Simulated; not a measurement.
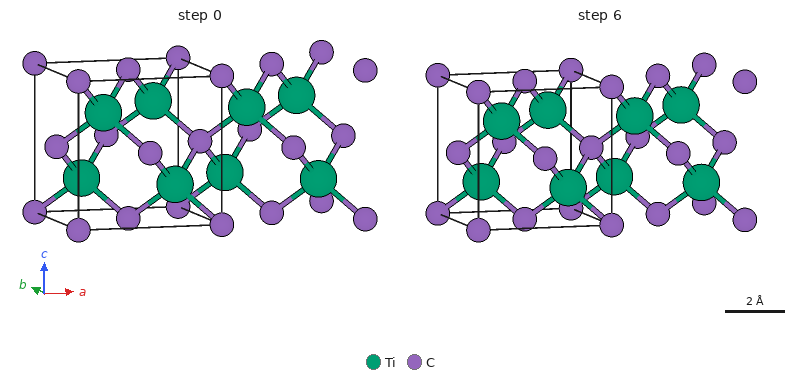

The structure of solid TiC (a generated structure, set up in F-43m) (coarse preliminary run) before (left) and after (right) a relaxation, at one scale.

The picture is a ball-and-stick view of the conventional cell (4 times the calculation's cell), repeated 2 × 1 × 1 with one cell outlined, seen slightly off an axis. Lengths and directions refer to the drawn axes.

Case: Si → Ti on all its sites, cell and atoms relaxed.

Computed with DFT PBE, scalar-relativistic, plane waves, PAW.

Input file:
```yaml
crystal:
  lattice:
    - [0.0, 2.5451365613, 2.5451365613]
    - [2.5451365613, 0.0, 2.5451365613]
    - [2.5451365613, 2.5451365613, 0.0]
  atoms:
    - { symbol: Ti, position: [0.25, 0.25, 0.25] }
    - { symbol: C, position: [0.0, 0.0, 0.0] }
basis:
  ecutwfc: 420
kpoints:
  mp_grid: { grid: [6, 6, 6] }
hamiltonian:
  xc: pbe
scf:
  occupations: { method: gaussian, width: 0.1 }
output:
  forces: true
  stress: true
  eigenvalues: true
relax:
  adjacent_minimum: "off"
  f_tol: 0.05
  max_steps: 60
  cell: { stress_tol: 0.5 }
```

Run as
```bash
dft run input.yaml --threads 1 --pin off --max-ram 2560MiB --backend cpu --events-out ev --progress --plain --runs-dir out
```

> What changed between the two?

The energy falls by 289 meV per atom in 4 accepted moves (6 points after the start). All forces vanish by symmetry, so only the cell relaxes. Pressure: −23.60 GPa at the start and 0.00 GPa at the end. At 2 points the geometry stayed and the basis and grid were re-selected for the new cell (energy shift of 1.6 meV per atom at most each time). The atoms keep their places relative to the cell (all moves are under 0.005 Å). Cell: a = b = c 5.090 → 4.728 Å (−7.1 %). Volume −19.9 %. Near-neighbour distances that change, for instance: Ti1–C2 2.204 → 2.047 Å. The space group stays F-43m (No. 216). The run took 2.7 s on 1 thread of AMD EPYC 9R45 96-Core Processor (Zen 5), with other jobs on the host, peak memory 0.35 GiB.
